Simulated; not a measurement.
A periodic structure is given below.

```cif
data_structure
_symmetry_space_group_name_H-M 'A m m 2'
_symmetry_Int_Tables_number 38
_cell_length_a 4.6212
_cell_length_b 6.5353
_cell_length_c 6.5353
_cell_angle_alpha 90.000
_cell_angle_beta 90.000
_cell_angle_gamma 90.000
_cell_volume 197.37
loop_
_atom_site_label
_atom_site_type_symbol
_atom_site_symmetry_multiplicity
_atom_site_Wyckoff_symbol
_atom_site_fract_x
_atom_site_fract_y
_atom_site_fract_z
_atom_site_occupancy
Cs1 Cs 2 a 0.00000 0.50000 0.93114 1
Ca1 Ca 2 b 0.50000 0.00000 0.00000 1
H1 H 4 e 0.50000 0.25000 0.75000 1
H2 H 2 a 0.00000 0.00000 0.00000 1
```

> Before looking at a picture, describe the arrangement of atoms.

Chemical formula CsCaH3. The structure has Amm2 (No. 38) symmetry and a base-centred orthorhombic lattice. Content of the cell: 2 Cs, 2 Ca, 6 H (Z = 2). Numbers of contacts at bonding distance: Cs 11, Ca 6 and H 5 to 6 (mean 5.7).

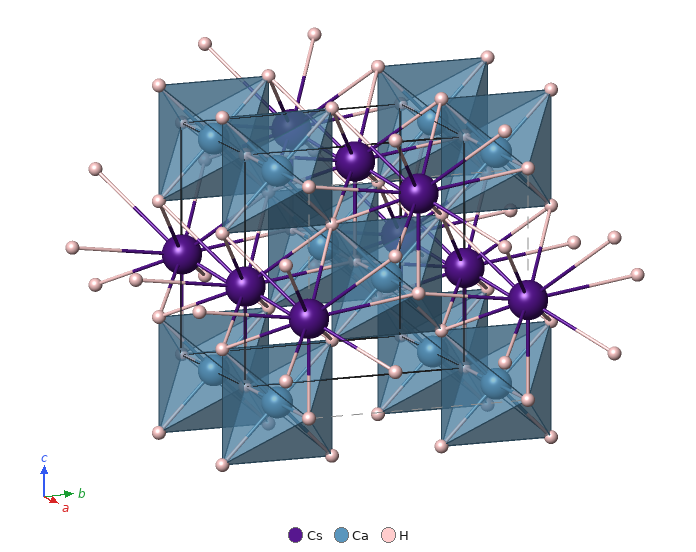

Figure: polyhedral view slightly off an axis. One conventional unit cell is drawn solid; the view covers 2×1×1 cells. Some atoms of the next cells are drawn as well.

Provenance: a structure listed in the Materials Project. The cell was then strained or its atoms displaced on purpose. It was run through an electronic-structure code as a DFT input.

Time and hardware: the PBEsol single point behind this (5 atoms in its input) took 7.7 s of wall time on one thread (processor not recorded). The program was a development build.
